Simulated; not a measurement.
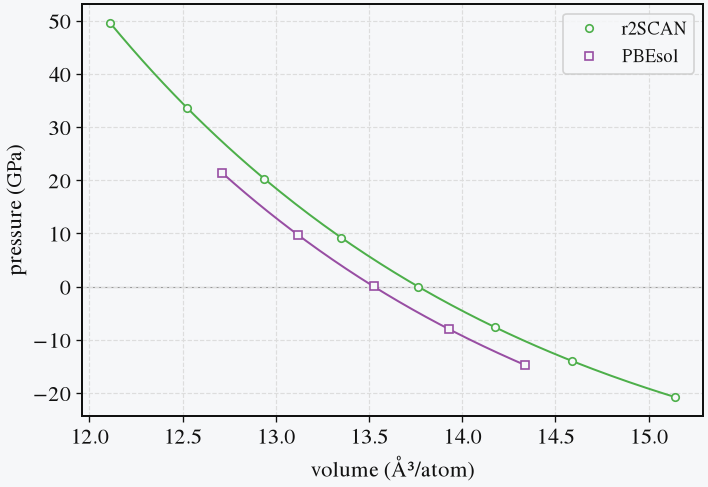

The picture above shows the pressure against volume, with one curve for each functional, for Rh (space group P6_3/mmc).

Computed with an electronic-structure code: third-order Birch-Murnaghan fit to density functional energies at scaled volumes of the given relaxed cell, shape and atoms relaxed at each volume (as far as symmetry leaves them free); energies count from the fitted minimum; plane waves with PAW datasets, Γ-centred k mesh. All runs: no spin polarisation.

occupations Gaussian; smearing width 0.1 eV.

Settings that differ: r2SCAN: wave cutoff 500 eV, k mesh 18×18×10; PBEsol: wave cutoff 420 eV, k mesh 18×18×6.

Order the curves by fitted equilibrium volume, smallest first.

Answer. PBEsol 13.52, r2SCAN 13.76 Å³/atom.

Order the curves by fitted bulk modulus, smallest first.

Answer. r2SCAN 280, PBEsol 295 GPa.

For r2SCAN: how does the pressure vary with volume?

Answer. It falls from 49.53 GPa at volume 12.112 Å³/atom to −20.78 GPa at 15.141 Å³/atom, and changes sign near 13.76 Å³/atom.

For PBEsol: read off the course of the pressure.

Answer. It falls from 21.34 GPa at volume 12.713 Å³/atom to −14.75 GPa at 14.336 Å³/atom, and changes sign near 13.53 Å³/atom.

Run times: 13 of the runs behind this (inputs of 2 to 4 atoms) needed 27 to 59 s of wall time each (median 38 s), on one thread of various Arm Neoverse and Intel Xeon processors. Among them: PBEsol fixed-volume relaxation (4 runs), 27 to 30 s each; PBEsol cell relaxation, 59 s. Each time covers all that its run computed. The hosts were shared, and the program was a development build.
